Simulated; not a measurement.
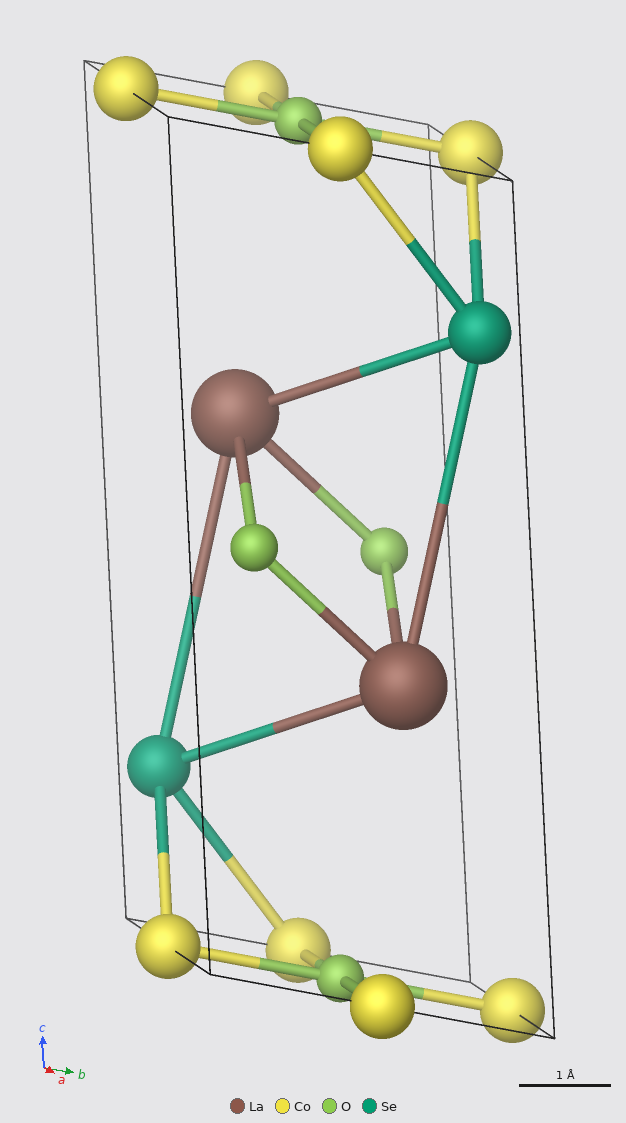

The crystal in a ball-and-stick representation, seen slightly off an axis. The cell (the run's own, in a reduced setting) is outlined; an atom on or near a face, edge or corner is repeated at each equivalent position.

```cif
data_structure
_symmetry_space_group_name_H-M 'P 1'
_symmetry_Int_Tables_number 1
_cell_length_a 4.0272
_cell_length_b 4.0272
_cell_length_c 9.5501
_cell_angle_alpha 102.172
_cell_angle_beta 102.172
_cell_angle_gamma 90.000
_cell_volume 147.84
loop_
_atom_site_label
_atom_site_type_symbol
_atom_site_fract_x
_atom_site_fract_y
_atom_site_fract_z
_atom_site_occupancy
La1 La 0.68344 0.68344 0.36688 1
La2 La 0.31656 0.31656 0.63312 1
Co1 Co 0.00000 0.50000 0.00000 1
Co2 Co 0.50000 0.00000 0.00000 1
O1 O 0.25000 0.75000 0.50000 1
O2 O 0.75000 0.25000 0.50000 1
O3 O 0.50000 0.50000 0.00000 1
Se1 Se 0.09516 0.09516 0.19032 1
Se2 Se 0.90484 0.90484 0.80968 1
```

Setup: DFT, PAW plane waves, PBE+U; a basis cut at 420 eV, k-points about 0.37 Å⁻¹ apart, Fermi-Dirac smearing of 0.1 eV, U_eff = 4.45 eV on Co d, collinear spins.

### Which magnetic order comes out?

In the lowest state found: antiferromagnetic (within this cell). Site moments: 1 Co +2.4 μB and 1 Co −2.4 μB. The net spin moment of the whole cell is 0.0 μB.

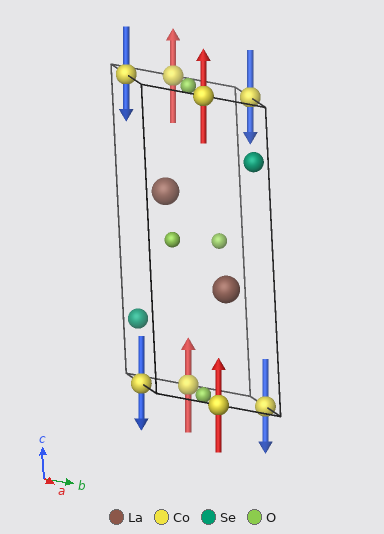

Arrows are the site magnetic moments above 0.25 μB (those induced on non-metal atoms are left out); longer means larger, and red and blue are up and down (without spin-orbit coupling the axis itself is arbitrary).

The structure is a measured structure from the Crystallography Open Database, scaled to 97.5 % of the listed volume; no relaxation was done. An electronic-structure calculation with the program was run on it.

At this level of theory the cell isn't at rest (compressed, at 7 GPa), so its distances can differ from those at equilibrium, the more so the softer the solid, and its magnetic state may change on relaxation.

The run behind this (9 atoms in its input) took 10 min (wall time) on 2 threads of Arm Neoverse V2, with a peak memory of 2.5 GiB. Command: `dft run input.yaml --threads 2 --pin off --max-ram 5120MiB --backend cpu --events-out ev --progress --plain --runs-dir out`. The host was shared, and the program was a development build.
